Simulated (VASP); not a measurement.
Optical-spectrum calculation, with input and output: RbBr (part 3 of 3)

Continued. System: RbBr (Fm-3m, 2 atoms in the cell). Method: Kohn-Sham DFT of a periodic cell, PBE, VASP PAW PBE potentials, recommended, no spin polarisation (VASP 6.6.1); cutoff 520 eV, 8×8×8 k-mesh, Gaussian smearing of 0.03 eV. The structure derives from an entry of the Crystallography Open Database.

Geometry of the input (Å; fractional positions):
```
0.0000  3.4261  3.4261
3.4261  0.0000  3.4261
3.4261  3.4261  -0.0000
Rb 1.0000  0.0000  -0.0000
Br 0.5000  0.5000  0.5000
```

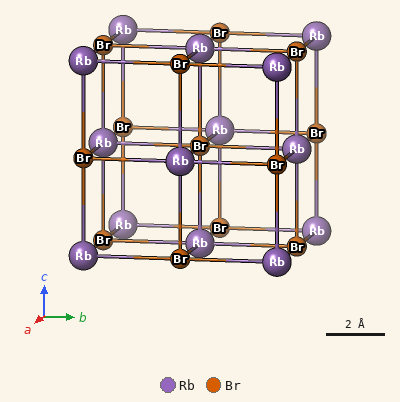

*The input geometry (ball-and-stick view of the cell 4 times as large as that of the calculation, set on its symmetry axes, seen slightly off an axis). An atom can appear more than once, as a periodic image.*

**Parts of OUTCAR, continued**
```
  frequency dependent IMAGINARY DIELECTRIC FUNCTION (independent particle, no local field effects) current-current
     E(ev)      X         Y         Z        XY        YZ        ZX
  --------------------------------------------------------------------------------------------------------------
     0.00000    10.78054    10.78054    10.78054     0.00000     0.00000     0.00000
     0.67244     0.54588     0.54588     0.54588     0.00000     0.00000     0.00000
     1.34488     0.28387     0.28387     0.28387     0.00000     0.00000     0.00000
     2.01732     0.20298     0.20298     0.20298     0.00000     0.00000     0.00000
     2.68976     0.17002     0.17002     0.17002     0.00000     0.00000     0.00000
     3.36220     0.16201     0.16201     0.16201     0.00000     0.00000     0.00000
     4.03464     0.19160     0.19160     0.19160     0.00000     0.00000     0.00000
     4.70708     0.64246     0.64246     0.64246     0.00000     0.00000     0.00000
     5.37952     0.99038     0.99038     0.99038     0.00000     0.00000     0.00000
     6.05196     1.60157     1.60157     1.60157     0.00000     0.00000    -0.00000
     6.72440     3.10495     3.10495     3.10495     0.00000     0.00000     0.00000
     7.39684     3.52814     3.52814     3.52814    -0.00000    -0.00000    -0.00000
     8.06928     1.46177     1.46177     1.46177    -0.00000     0.00000     0.00000
     8.74172     3.45482     3.45482     3.45482     0.00000     0.00000    -0.00000
     9.41416     3.72166     3.72166     3.72166     0.00000     0.00000    -0.00000
    10.08660     2.17131     2.17131     2.17131    -0.00000    -0.00000    -0.00000
    10.75904     1.01582     1.01582     1.01582     0.00000    -0.00000     0.00000
    11.43148     0.89714     0.89714     0.89714     0.00000    -0.00000    -0.00000
    12.10392     0.96826     0.96826     0.96826    -0.00000    -0.00000     0.00000
    12.77637     0.81279     0.81279     0.81279     0.00000     0.00000    -0.00000
    13.44881     0.63526     0.63526     0.63526    -0.00000    -0.00000    -0.00000
    14.12125     1.72618     1.72618     1.72618     0.00000     0.00000    -0.00000
    14.79369     1.90277     1.90277     1.90277    -0.00000     0.00000    -0.00000
    15.46613     1.89817     1.89817     1.89817     0.00000    -0.00000     0.00000
    16.13857     1.16494     1.16494     1.16494    -0.00000     0.00000     0.00000
    16.81101     1.07596     1.07596     1.07596     0.00000     0.00000     0.00000
    17.48345     2.74013     2.74013     2.74013     0.00000    -0.00000    -0.00000
    18.15589     2.03078     2.03078     2.03078     0.00000     0.00000    -0.00000
    18.82833     0.94417     0.94417     0.94417    -0.00000    -0.00000    -0.00000
    19.50077     2.22326     2.22326     2.22326     0.00000     0.00000    -0.00000
    20.17321     0.84350     0.84350     0.84350    -0.00000    -0.00000    -0.00000
    20.84565     0.69354     0.69354     0.69354     0.00000     0.00000    -0.00000
    21.51809     0.39487     0.39487     0.39487    -0.00000     0.00000    -0.00000
    22.19053     0.39685     0.39685     0.39685     0.00000    -0.00000     0.00000
    22.86297     0.44086     0.44086     0.44086    -0.00000    -0.00000    -0.00000
    23.53541     0.25107     0.25107     0.25107    -0.00000     0.00000    -0.00000
    24.20785     0.17954     0.17954     0.17954    -0.00000     0.00000     0.00000
    24.88029     0.18946     0.18946     0.18946    -0.00000     0.00000     0.00000
    25.55273     0.23291     0.23291     0.23291     0.00000     0.00000     0.00000
    26.22517     0.19312     0.19312     0.19312     0.00000     0.00000    -0.00000
    26.89761     0.24396     0.24396     0.24396     0.00000     0.00000     0.00000
    27.57005     0.27061     0.27061     0.27061    -0.00000    -0.00000    -0.00000
    28.24249     0.10612     0.10612     0.10612    -0.00000    -0.00000    -0.00000
    28.91493     0.12633     0.12633     0.12633     0.00000     0.00000     0.00000
    29.58737     0.14284     0.14284     0.14284     0.00000    -0.00000     0.00000
    30.25981     0.09599     0.09599     0.09599     0.00000    -0.00000     0.00000
    30.93225     0.05496     0.05496     0.05496     0.00000     0.00000     0.00000
    31.60469     0.04335     0.04335     0.04335    -0.00000    -0.00000    -0.00000
    32.27713     0.04497     0.04497     0.04497    -0.00000    -0.00000     0.00000
    32.94957     0.02780     0.02780     0.02780     0.00000     0.00000     0.00000
    33.62201     0.02422     0.02422     0.02422     0.00000    -0.00000    -0.00000
    34.29445     0.03856     0.03856     0.03856    -0.00000     0.00000    -0.00000
    34.96689     0.03564     0.03564     0.03564     0.00000     0.00000    -0.00000
    35.63933     0.04329     0.04329     0.04329     0.00000    -0.00000     0.00000
    36.31177     0.02908     0.02908     0.02908    -0.00000    -0.00000     0.00000
    36.98421     0.04101     0.04101     0.04101    -0.00000    -0.00000     0.00000
    37.65666     0.01503     0.01503     0.01503    -0.00000    -0.00000    -0.00000
    38.32910     0.01364     0.01364     0.01364    -0.00000    -0.00000     0.00000
    39.00154     0.01005     0.01005     0.01005    -0.00000    -0.00000     0.00000
    39.67398     0.00306     0.00306     0.00306    -0.00000     0.00000     0.00000
    40.34642     0.00137     0.00137     0.00137     0.00000     0.00000    -0.00000
    41.01886     0.00202     0.00202     0.00202     0.00000     0.00000    -0.00000
    41.69130     0.00134     0.00134     0.00134    -0.00000    -0.00000     0.00000
    42.36374     0.00075     0.00075     0.00075    -0.00000    -0.00000    -0.00000
    43.03618     0.00057     0.00057     0.00057     0.00000     0.00000    -0.00000
    43.70862     0.00057     0.00057     0.00057    -0.00000    -0.00000     0.00000
    44.38106     0.00066     0.00066     0.00066     0.00000     0.00000     0.00000
    45.05350     0.00099     0.00099     0.00099     0.00000     0.00000     0.00000
    45.72594     0.00077     0.00077     0.00077    -0.00000    -0.00000     0.00000
    46.39838     0.00091     0.00091     0.00091    -0.00000    -0.00000     0.00000
    47.07082     0.00092     0.00092     0.00092     0.00000    -0.00000     0.00000
    47.74326     0.00128     0.00128     0.00128     0.00000    -0.00000    -0.00000
    48.41570     0.00115     0.00115     0.00115     0.00000     0.00000     0.00000
    49.08814     0.00063     0.00063     0.00063     0.00000    -0.00000     0.00000
    49.76058     0.00079     0.00079     0.00079    -0.00000     0.00000     0.00000
    50.43302     0.00035     0.00035     0.00035    -0.00000    -0.00000    -0.00000
    51.10546     0.00049     0.00049     0.00049    -0.00000    -0.00000     0.00000
    51.77790     0.00043     0.00043     0.00043     0.00000    -0.00000     0.00000
    52.45034     0.00037     0.00037     0.00037    -0.00000    -0.00000     0.00000
    53.12278     0.00079     0.00079     0.00079    -0.00000     0.00000    -0.00000
    53.79522     0.00067     0.00067     0.00067     0.00000     0.00000    -0.00000
    54.46766     0.00018     0.00018     0.00018     0.00000     0.00000    -0.00000
    55.14010     0.00010     0.00010     0.00010     0.00000     0.00000     0.00000
    55.81254     0.00005     0.00005     0.00005     0.00000     0.00000    -0.00000
    56.48498     0.00005     0.00005     0.00005     0.00000     0.00000    -0.00000
    57.15742     0.00004     0.00004     0.00004     0.00000     0.00000    -0.00000
    57.82986     0.00004     0.00004     0.00004     0.00000     0.00000    -0.00000
    58.50230     0.00003     0.00003     0.00003     0.00000     0.00000    -0.00000
    59.17474     0.00003     0.00003     0.00003     0.00000     0.00000    -0.00000
    59.84718     0.00003     0.00003     0.00003     0.00000     0.00000    -0.00000
    60.51962     0.00003     0.00003     0.00003     0.00000     0.00000    -0.00000
    61.19206     0.00002     0.00002     0.00002     0.00000     0.00000    -0.00000
    61.86451     0.00002     0.00002     0.00002     0.00000     0.00000    -0.00000
    62.53695     0.00002     0.00002     0.00002     0.00000     0.00000    -0.00000
    63.20939     0.00002     0.00002     0.00002     0.00000     0.00000    -0.00000
    63.88183     0.00002     0.00002     0.00002     0.00000     0.00000    -0.00000
    64.55427     0.00002     0.00002     0.00002     0.00000     0.00000    -0.00000
    65.22671     0.00002     0.00002     0.00002     0.00000     0.00000    -0.00000
    65.89915     0.00002     0.00002     0.00002     0.00000     0.00000    -0.00000
    66.57159     0.00002     0.00002     0.00002     0.00000     0.00000    -0.00000

  frequency dependent      REAL DIELECTRIC FUNCTION (independent particle, no local field effects) current-current
     E(ev)        X           Y           Z          XY          YZ          ZX
  --------------------------------------------------------------------------------------------------------------
     0.00000     2.81128     2.81128     2.81128     0.00000     0.00000     0.00000
     0.67244     2.82273     2.82273     2.82273     0.00000     0.00000     0.00000
     1.34488     2.85850     2.85850     2.85850     0.00000     0.00000     0.00000
     2.01732     2.92314     2.92314     2.92314     0.00000     0.00000     0.00000
     2.68976     3.02668     3.02668     3.02668     0.00000     0.00000     0.00000
     3.36220     3.19170     3.19170     3.19170     0.00000     0.00000     0.00000
     4.03464     3.48956     3.48956     3.48956     0.00000     0.00000     0.00000
     4.70708     4.15877     4.15877     4.15877     0.00000     0.00000     0.00000
     5.37952     4.29425     4.29425     4.29425    -0.00000     0.00000     0.00000
     6.05196     4.62071     4.62071     4.62071     0.00000     0.00000    -0.00000
     6.72440     3.76914     3.76914     3.76914    -0.00000    -0.00000    -0.00000
     7.39684     1.36700     1.36700     1.36700     0.00000    -0.00000    -0.00000
     8.06928     1.99628     1.99628     1.99628    -0.00000    -0.00000    -0.00000
     8.74172     2.02992     2.02992     2.02992    -0.00000    -0.00000     0.00000
     9.41416     0.14665     0.14665     0.14665    -0.00000    -0.00000    -0.00000
    10.08660    -0.76236    -0.76236    -0.76236     0.00000    -0.00000    -0.00000
    10.75904     0.03122     0.03122     0.03122     0.00000     0.00000    -0.00000
    11.43148     0.87646     0.87646     0.87646     0.00000     0.00000    -0.00000
    12.10392     1.03209     1.03209     1.03209     0.00000     0.00000     0.00000
    12.77637     0.92940     0.92940     0.92940     0.00000     0.00000    -0.00000
    13.44881     1.44297     1.44297     1.44297     0.00000     0.00000    -0.00000
    14.12125     2.15101     2.15101     2.15101     0.00000    -0.00000     0.00000
    14.79369     0.80893     0.80893     0.80893    -0.00000    -0.00000     0.00000
    15.46613     0.72961     0.72961     0.72961     0.00000     0.00000     0.00000
    16.13857     0.48650     0.48650     0.48650    -0.00000    -0.00000    -0.00000
    16.81101     1.26054     1.26054     1.26054    -0.00000    -0.00000    -0.00000
    17.48345     1.17584     1.17584     1.17584    -0.00000    -0.00000    -0.00000
    18.15589    -0.15080    -0.15080    -0.15080    -0.00000    -0.00000     0.00000
    18.82833    -0.03229    -0.03229    -0.03229     0.00000     0.00000    -0.00000
    19.50077     0.07128     0.07128     0.07128     0.00000     0.00000     0.00000
    20.17321    -0.16914    -0.16914    -0.16914    -0.00000    -0.00000     0.00000
    20.84565    -0.13216    -0.13216    -0.13216    -0.00000     0.00000     0.00000
    21.51809    -0.15548    -0.15548    -0.15548    -0.00000    -0.00000     0.00000
    22.19053     0.27279     0.27279     0.27279    -0.00000    -0.00000     0.00000
    22.86297     0.19650     0.19650     0.19650    -0.00000    -0.00000     0.00000
    23.53541     0.25037     0.25037     0.25037    -0.00000    -0.00000     0.00000
    24.20785     0.26873     0.26873     0.26873    -0.00000    -0.00000     0.00000
    24.88029     0.39999     0.39999     0.39999    -0.00000    -0.00000     0.00000
    25.55273     0.47558     0.47558     0.47558    -0.00000    -0.00000     0.00000
    26.22517     0.49137     0.49137     0.49137    -0.00000    -0.00000     0.00000
    26.89761     0.45377     0.45377     0.45377    -0.00000    -0.00000     0.00000
    27.57005     0.49196     0.49196     0.49196    -0.00000    -0.00000    -0.00000
    28.24249     0.50607     0.50607     0.50607    -0.00000     0.00000     0.00000
    28.91493     0.54849     0.54849     0.54849    -0.00000    -0.00000     0.00000
    29.58737     0.54484     0.54484     0.54484    -0.00000     0.00000     0.00000
    30.25981     0.51972     0.51972     0.51972    -0.00000     0.00000     0.00000
    30.93225     0.60743     0.60743     0.60743     0.00000     0.00000     0.00000
    31.60469     0.62153     0.62153     0.62153    -0.00000    -0.00000     0.00000
    32.27713     0.64242     0.64242     0.64242    -0.00000     0.00000     0.00000
    32.94957     0.66496     0.66496     0.66496    -0.00000    -0.00000    -0.00000
    33.62201     0.69132     0.69132     0.69132    -0.00000    -0.00000    -0.00000
    34.29445     0.69527     0.69527     0.69527    -0.00000     0.00000     0.00000
    34.96689     0.72278     0.72278     0.72278    -0.00000    -0.00000     0.00000
    35.63933     0.72544     0.72544     0.72544    -0.00000    -0.00000     0.00000
    36.31177     0.72882     0.72882     0.72882    -0.00000    -0.00000    -0.00000
    36.98421     0.75074     0.75074     0.75074    -0.00000    -0.00000    -0.00000
    37.65666     0.74464     0.74464     0.74464    -0.00000    -0.00000     0.00000
    38.32910     0.75876     0.75876     0.75876    -0.00000    -0.00000     0.00000
    39.00154     0.76939     0.76939     0.76939    -0.00000    -0.00000     0.00000
    39.67398     0.78439     0.78439     0.78439    -0.00000    -0.00000     0.00000
    40.34642     0.79649     0.79649     0.79649    -0.00000    -0.00000     0.00000
    41.01886     0.80598     0.80598     0.80598    -0.00000    -0.00000     0.00000
    41.69130     0.81455     0.81455     0.81455    -0.00000    -0.00000     0.00000
    42.36374     0.82271     0.82271     0.82271    -0.00000    -0.00000     0.00000
    43.03618     0.83051     0.83051     0.83051    -0.00000    -0.00000     0.00000
    43.70862     0.83731     0.83731     0.83731    -0.00000    -0.00000     0.00000
    44.38106     0.84395     0.84395     0.84395    -0.00000    -0.00000     0.00000
    45.05350     0.84973     0.84973     0.84973    -0.00000    -0.00000     0.00000
    45.72594     0.85521     0.85521     0.85521    -0.00000    -0.00000     0.00000
    46.39838     0.85999     0.85999     0.85999    -0.00000    -0.00000     0.00000
    47.07082     0.86478     0.86478     0.86478    -0.00000    -0.00000     0.00000
    47.74326     0.86954     0.86954     0.86954    -0.00000    -0.00000     0.00000
    48.41570     0.87333     0.87333     0.87333    -0.00000    -0.00000     0.00000
    49.08814     0.87754     0.87754     0.87754    -0.00000    -0.00000     0.00000
    49.76058     0.88171     0.88171     0.88171    -0.00000    -0.00000     0.00000
    50.43302     0.88501     0.88501     0.88501    -0.00000    -0.00000     0.00000
    51.10546     0.88857     0.88857     0.88857    -0.00000    -0.00000     0.00000
    51.77790     0.89200     0.89200     0.89200    -0.00000    -0.00000     0.00000
    52.45034     0.89522     0.89522     0.89522    -0.00000    -0.00000     0.00000
    53.12278     0.89804     0.89804     0.89804    -0.00000    -0.00000     0.00000
    53.79522     0.90088     0.90088     0.90088    -0.00000    -0.00000     0.00000
    54.46766     0.90322     0.90322     0.90322    -0.00000    -0.00000     0.00000
    55.14010     0.90599     0.90599     0.90599    -0.00000    -0.00000     0.00000
    55.81254     0.90866     0.90866     0.90866    -0.00000    -0.00000     0.00000
    56.48498     0.91114     0.91114     0.91114    -0.00000    -0.00000     0.00000
    57.15742     0.91350     0.91350     0.91350    -0.00000    -0.00000     0.00000
    57.82986     0.91576     0.91576     0.91576    -0.00000    -0.00000     0.00000
    58.50230     0.91791     0.91791     0.91791    -0.00000    -0.00000     0.00000
    59.17474     0.91998     0.91998     0.91998    -0.00000    -0.00000     0.00000
    59.84718     0.92197     0.92197     0.92197    -0.00000    -0.00000     0.00000
    60.51962     0.92388     0.92388     0.92388    -0.00000    -0.00000     0.00000
    61.19206     0.92571     0.92571     0.92571    -0.00000    -0.00000     0.00000
    61.86451     0.92748     0.92748     0.92748    -0.00000    -0.00000     0.00000
    62.53695     0.92918     0.92918     0.92918    -0.00000    -0.00000     0.00000
    63.20939     0.93082     0.93082     0.93082    -0.00000    -0.00000     0.00000
    63.88183     0.93240     0.93240     0.93240    -0.00000    -0.00000     0.00000
    64.55427     0.93392     0.93392     0.93392    -0.00000    -0.00000     0.00000
    65.22671     0.93540     0.93540     0.93540    -0.00000    -0.00000     0.00000
    65.89915     0.93682     0.93682     0.93682    -0.00000    -0.00000     0.00000
    66.57159     0.93819     0.93819     0.93819    -0.00000    -0.00000     0.00000
```

**CONTCAR**
```
RbBr
   1.00000000000000
     0.0000000000000000    3.4260584453999998    3.4260584453999998
     3.4260584453999998    0.0000000000000000    3.4260584453999998
     3.4260584453999998    3.4260584453999998    0.0000000000000000
  Rb              Br
     1     1
Direct
     0.0000000000000000    0.0000000000000000    0.0000000000000000
     0.5000000000000000    0.5000000000000000    0.5000000000000000

  0.00000000E+00  0.00000000E+00  0.00000000E+00
  0.00000000E+00  0.00000000E+00  0.00000000E+00
```

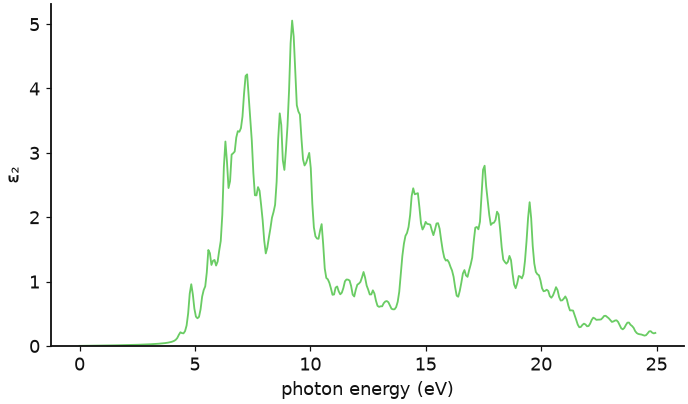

*Imaginary part of the dielectric function (first component that the program prints).*

The highest peak, 5.1, lies at 9.21 eV.

**Summary**

```csv
quantity,value
outcome,converged
space group (tolerance 0.01 Å),Fm-3m (225)
electrons treated,16
free energy,−6.0969 eV
gap on the k-point mesh,4.36 eV
pressure,1.05 GPa
largest force (length of the vector),under 0.001 eV/Å
hardware,"1 thread of AMD EPYC (Zen 3), 360 GiB of memory available, shared host"
wall time,2.3 min
peak memory,0.24 GiB
```
